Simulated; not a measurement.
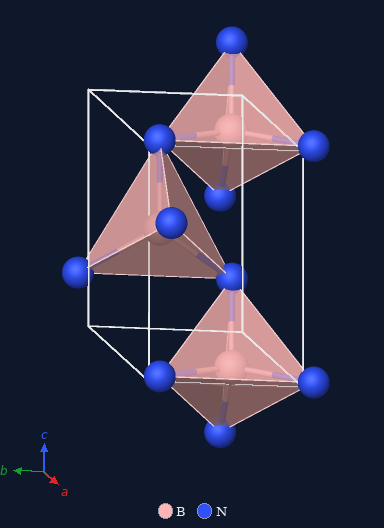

View from a general direction, drawn as a polyhedral model. The box is the simulation cell; atoms on or close to its faces, edges and corners are drawn wherever they repeat. A few atoms beyond the faces are included.

Input for the calculation:
```yaml
crystal:
  lattice:
    - [2.4615253565, 0.0, 0.0]
    - [-1.2307626782, 2.2031247321, 0.0]
    - [0.0, 0.0, 4.2078167785]
  atoms:
    - { symbol: B, position: [0.6667901827, 0.3335803655, 0.0004246968] }
    - { symbol: B, position: [0.3332098173, 0.6664196345, 0.5004246968] }
    - { symbol: "N", position: [0.665184253, 0.330368506, 0.3745753032] }
    - { symbol: "N", position: [0.334815747, 0.669631494, 0.8745753032] }
kpoints:
  mp_grid: { grid: [12, 12, 6] }
  band_path:
    path:
      - [0.0, 0.0, 0.0]
      - [0.5, 0.0, 0.0]
      - [0.3333333333, 0.3333333333, 0.0]
      - [0.0, 0.0, 0.5]
      - [0.5, 0.0, 0.5]
      - [0.3333333333, 0.3333333333, 0.5]
      - [0.1, 0.0, 0.0]
      - [0.338542, 0.330729, 0.0]
    npoints: 1
hamiltonian:
  xc: pbe
scf:
  occupations: { method: fermi_dirac, width: 0.02 }
  n_extra_bands: 5
output:
  forces: true
  stress: true
  eigenvalues: true
```
Run as:
```sh
dft run input.yaml --threads 4 --pin off --max-ram 4608MiB --backend cpu --events-out ev --progress --plain --runs-dir out
```

The calculation used DFT, PBE, plane waves, PAW, with plane waves up to 420 eV, Brillouin-zone sampling on a 12×12×6 mesh, Fermi-Dirac smearing of 0.02 eV, no spin polarisation.

Is the electronic structure metallic or gapped?

Answer. An insulator at this level, with a gap of 4.91 eV, indirect; the smallest direct gap is 8.10 eV.

What is the computed pressure?

Answer. The computed pressure is 18.5 GPa (compressed: it would expand). The stress isn't hydrostatic: its largest component is 39.0 GPa in size.

The initial geometry was a structure based on an entry of the Crystallography Open Database. The cell was then strained or its atoms displaced on purpose. An electronic-structure calculation with the program was run on it.

At this level of theory the cell isn't at rest (compressed, at 18 GPa), so its distances can differ from those at equilibrium, the more so the softer the solid.

Cost: the PBE single point behind this (4 atoms in its input) took 3.8 s on 4 threads of Intel Xeon at 2.5 GHz (Skylake/Cascade Lake), with a peak memory of 0.38 GiB. The host was shared, and the program was a development build.
